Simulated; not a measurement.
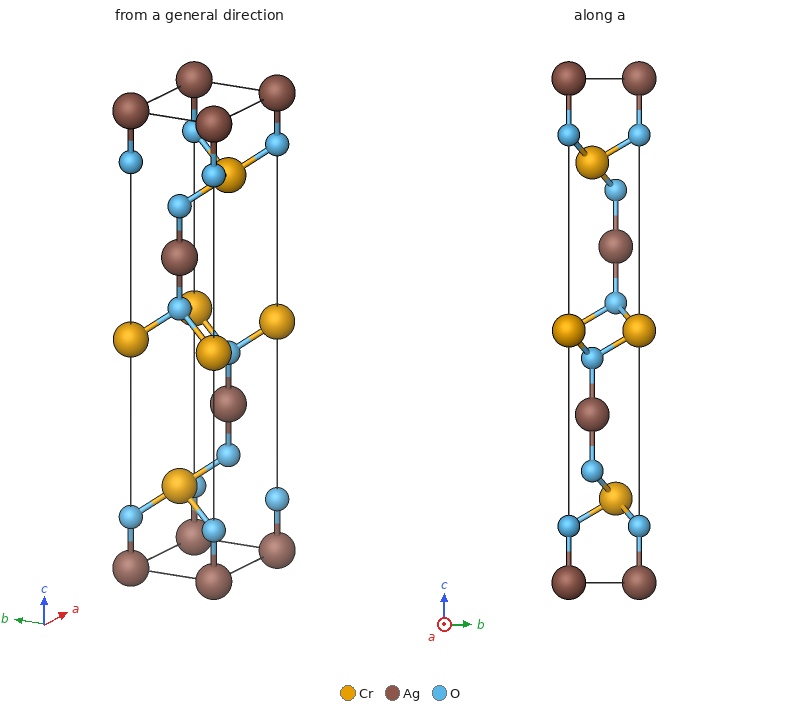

Ball-and-stick drawing of the structure, looking from a general direction and along the a axis. The conventional unit cell is drawn as a box.

A stick is drawn for Ag–O up to 2.44 Å, Cr–O up to 2.36 Å (cut-off distances).

Question: What is the formula unit?

Answer: CrAgO2. The cell holds 3 Cr, 3 Ag, 6 O, counting shared atoms by their share.

Question: Lattice type?

Answer: Rhombohedral (trigonal R) lattice; the crystal system is trigonal.

Question: What space-group symmetry does the structure have?

Answer: R-3m (No. 166), with Cr on 3b, Ag on 3a and O on 6c.

It goes back to a structure as deposited in the Crystallography Open Database. The cell was then strained or its atoms displaced on purpose. It was the input of a calculation with the program.

At this level of theory the cell isn't at rest (compressed, at 60 GPa), so its distances can differ from those at equilibrium, the more so the softer the solid.

Run time: the run behind this (4 atoms in its input) needed 16 s (wall time) on 2 threads of Arm Neoverse V1, with a peak memory of 0.53 GiB. The host was shared, and the program was a development build.
